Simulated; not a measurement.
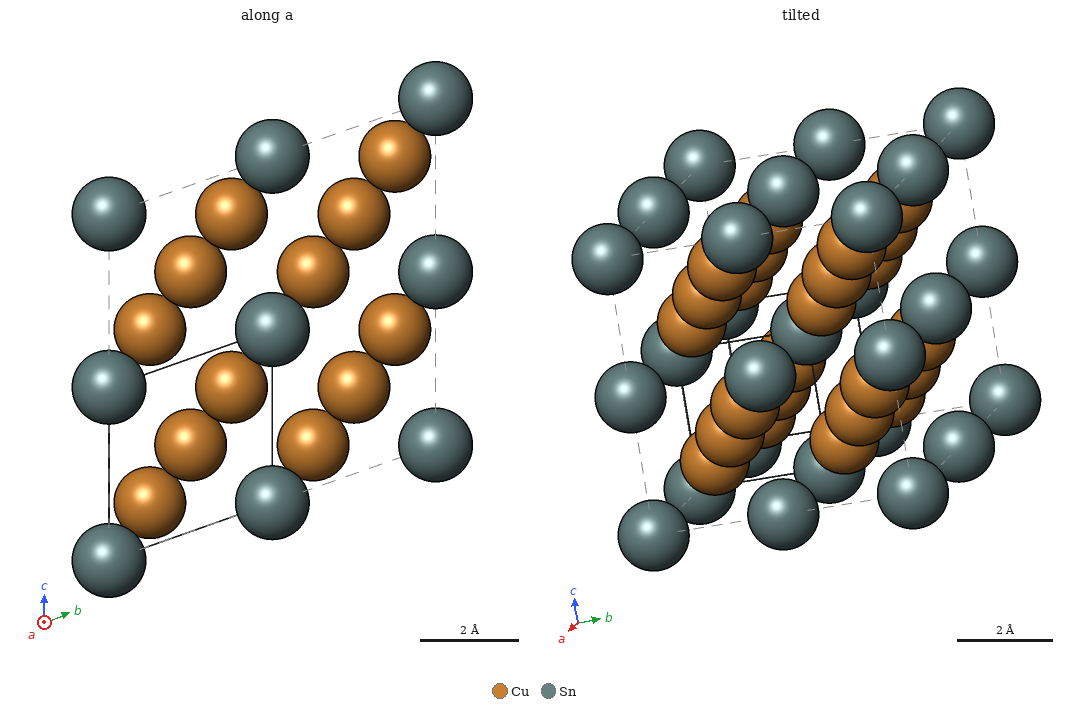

Crystal structure, spheres-only style, seen along the a axis and slightly off an axis. The solid frame is a single simulation cell within a 2×2×2 block.

Here is the input:
```yaml
crystal:
  lattice:
    - [0.0, 2.8885758244, 2.8885758244]
    - [2.8885758244, 0.0, 2.8885758244]
    - [2.8885758244, 2.8885758244, 0.0]
  atoms:
    - { symbol: Cu, position: [0.5, 0.5, 0.5] }
    - { symbol: Cu, position: [0.75, 0.75, 0.75] }
    - { symbol: Cu, position: [0.25, 0.25, 0.25] }
    - { symbol: Sn, position: [0.0, 0.0, 0.0] }
basis:
  ecutwfc: 500
kpoints:
  mp_grid: { grid: [14, 14, 14] }
hamiltonian:
  xc: r2scan
scf:
  occupations: { method: gaussian, width: 0.15 }
output:
  forces: true
  stress: true
  eigenvalues: true
```
Run as:
```sh
dft run input.yaml --threads 2 --pin off --max-ram 5120MiB --backend cpu --events-out ev --progress --plain --runs-dir out
```

The calculation used an electronic-structure code, DFT r2SCAN, scalar-relativistic, plane waves, PAW, with a kinetic-energy cutoff of 500 eV, a 14×14×14 sampling of the Brillouin zone, Gaussian smearing of 0.15 eV, no spin polarisation.

> Is the electronic structure metallic or gapped?

No gap: in this calculation bands cross the Fermi level.

> Give the pressure and its sign.

The computed pressure is 28.8 GPa (compressed: it would expand).

It goes back to a structure listed in the Materials Project. The cell was then strained or its atoms displaced on purpose. A calculation with the program used it as input.

At this level of theory the run's own cell isn't at rest (compressed, at 29 GPa), so its distances can differ from those at equilibrium, the more so the softer the solid.

The r2SCAN single point behind this (4 atoms in its input) took 14 s of wall time on 2 threads of Arm Neoverse V2, with a peak memory of 0.59 GiB. The host was shared with other jobs. The program was a development build.
